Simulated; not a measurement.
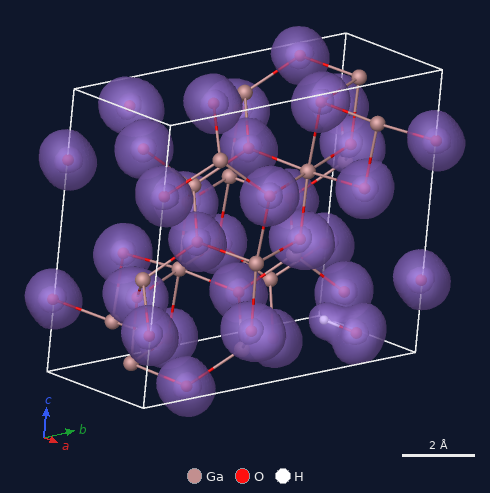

*Ga16HO24 (cell charge +1, with a compensating background) (cell with a defect). Isosurface of the ELF at 0.7 (purple), seen slightly off an axis. Core shells and regions of very low density are left out. Sticks mark near contacts.*

Level of theory: DFT PBE, scalar-relativistic, plane waves, PAW.

In a PAW calculation such maps are meaningful between the atoms, not at the nuclei.

```
Ga O H
1.0
    -4.82909   -1.54163   -5.71515
    -6.22706    4.62490   -0.00623
     1.39797    6.16653   -5.70892
Ga O H
16 24 1
Direct
  0.64734 0.66450 0.66120
  0.89786 0.40980 0.41793
  0.14415 0.17327 0.16153
  0.40137 0.91475 0.91265
  0.58230 0.09401 0.08653
  0.84653 0.83430 0.82228
  0.09855 0.57745 0.58937
  0.34566 0.32975 0.34311
  0.45883 0.71123 0.33337
  0.70615 0.45857 0.08035
  0.96431 0.21300 0.83026
  0.21220 0.96334 0.58086
  0.77998 0.03434 0.41888
  0.05884 0.78087 0.17991
  0.28079 0.53667 0.91772
  0.53431 0.28202 0.67272
  0.49936 0.48935 0.75792
  0.74768 0.23730 0.50842
  0.99783 0.99690 0.25629
  0.25208 0.74142 0.00391
  0.74964 0.24789 0.99680
  0.99832 0.00334 0.74797
  0.24432 0.75671 0.49515
  0.49240 0.50601 0.24494
  0.41480 0.93053 0.15205
  0.66249 0.68334 0.90459
  0.90853 0.43254 0.65286
  0.15777 0.18464 0.40256
  0.83366 0.81311 0.59540
  0.08791 0.56129 0.35238
  0.33088 0.31693 0.09728
  0.59223 0.06011 0.85221
  0.06831 0.59933 0.81802
  0.32100 0.34391 0.57351
  0.56830 0.09878 0.31714
  0.83303 0.83428 0.07987
  0.17626 0.14853 0.93295
  0.42611 0.89853 0.68168
  0.67644 0.64827 0.42800
  0.91733 0.40819 0.18185
  0.79563 0.72214 0.14316
```

Question: Identify the bonds, lone pairs and shells in this picture.

Answer: At this value the surface marks out 23 regions wrapped around O (the valence shell of each) and one joined region spread over several atoms (H, O), in which their bonds and any lone pairs are merged, counted in one cell of 41 atoms. Any copies at cell faces, edges or corners count once.

Values along some short contacts:
O–H (0.98 Å): the ELF climbs to about 1 towards the hydrogen, as it does in any bond to H (an ordinary covalent bond to hydrogen). Ga–O (1.83 Å): the ELF peaks at about 0.80 in the valence shell of O, 0.6 Å from its nucleus, and is about 0.40 at the midpoint.

Question: Does the calculation make it a metal, or give it a gap?

Answer: It is gapped, with a Kohn–Sham gap of 2.9 eV on the k-point mesh (the band edges may lie off the mesh, which would make the gap smaller).

Cost: the PBE relaxation behind this (41 atoms in its input) took 61 s on 8 threads of Arm Neoverse V1, with a peak memory of 2.1 GiB. Command: `dft run input.yaml --threads 8 --pin off --max-ram 16384MiB --backend cpu --events-out ev --progress --plain --runs-dir out`. The host was shared, and the program was a development build.
